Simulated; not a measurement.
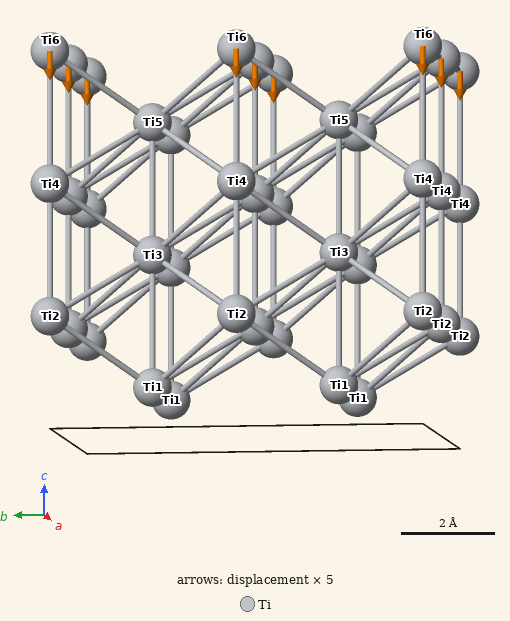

A constrained relaxation of a slab of composition Ti (cut from the Fm-3m phase). The starting structure is drawn; orange arrows show the displacements, 5 times their true length.

Style: ball-and-stick. Shown: the 2 × 2 repeat of the cell, outlined in the plane, without the vacuum, from a free direction.

Case: clean slab, lower half held. The slab is the (1 1 0) face of Ti. 3 atoms are held fixed.

Computed with an electronic-structure code, DFT PBEsol, scalar-relativistic, plane waves, PAW. Settings: plane-wave cutoff 420 eV; k-point mesh 10 × 7 × 1; occupations gaussian; smearing width 0.1 eV; no spin polarisation; dipole correction; atoms relaxed in a fixed cell; force threshold 0.03 eV/Å; at most 70 steps.

What did the optimiser do to the structure, and how much energy did it gain?

The atom that moves furthest is Ti6 (0.13 Å along the normal (−c)). The cell doesn't change. Near-neighbour distances that change, for instance: Ti4–Ti6 2.868 → 2.734 Å, Ti5–Ti6 2.868 → 2.812 Å, Ti3–Ti5 2.868 → 2.856 Å. Over 3 geometry steps the energy falls by 44.1 meV per cell of the calculation. Largest force component left free by the constraints: 0.65 eV/Å at the start, 0.021 eV/Å at the end. Cost: 55 s on 2 threads of Arm Neoverse V2, with other jobs on the host, peak memory 0.58 GiB.
